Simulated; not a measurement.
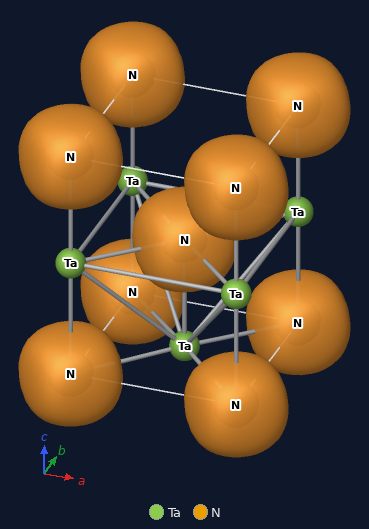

Figure 1: TaN. Isosurface of the ELF at 0.6 (orange), seen at an oblique angle. Core shells and regions of very low density are left out. Sticks mark near contacts.

Space group I4mm; changed on purpose from its base cell (all Ta atoms moved -0.050 Å, as atom 1 along Cartesian [0 0 1]); not relaxed (largest force 0.4 eV/Å); computed pressure about 5 GPa in this cell.

All numbers below come from DFT PBEsol, scalar-relativistic, plane waves, PAW.

Core electrons are frozen (PAW), and the valence fields are smoothed inside the atomic spheres.

```xyz
4
Lattice="2.1790 2.1790 0.0000 2.1790 -2.1790 0.0000 0.0000 0.0000 -4.3580" Properties=species:S:1:pos:R:3 pbc="T T T"
Ta    0.0000    0.0000   -2.2290
Ta    2.1790    0.0000   -0.0500
N     2.1790    0.0000   -2.1790
N     0.0000    0.0000    0.0000
```

**Identify the bonds, lone pairs and shells in this picture.**

The ELF exceeds this value in two regions wrapped around N (the valence shell of each), counted in one cell of 4 atoms. Regions shared between cells count once. Profiles from the grid: Ta–N (2.13 Å): the ELF peaks at about 0.80 in the valence shell of N, 0.6 Å from its nucleus, and is about 0.20 at the midpoint; no shared electron pair shows on this line. Ta–Ta (3.08 Å): the ELF is about 0.20 at the midpoint; no shared electron pair shows on this line.

**Metal or insulator at this level of theory?**

It has no gap at the Fermi level in this calculation; for some compounds with open d or f shells that is a failure of the functional, or of the magnetic order tried, and not a property.

The PBEsol single point behind this (2 atoms in its input) needed 32 s of wall time on one thread of Intel Xeon at 2.7 GHz, with a peak memory of 0.48 GiB. Command: `dft run input.yaml --threads 1 --pin off --max-ram 2560MiB --backend cpu --events-out ev --progress --plain --runs-dir out`. The host was shared, so the time is rough. The program was a development build.
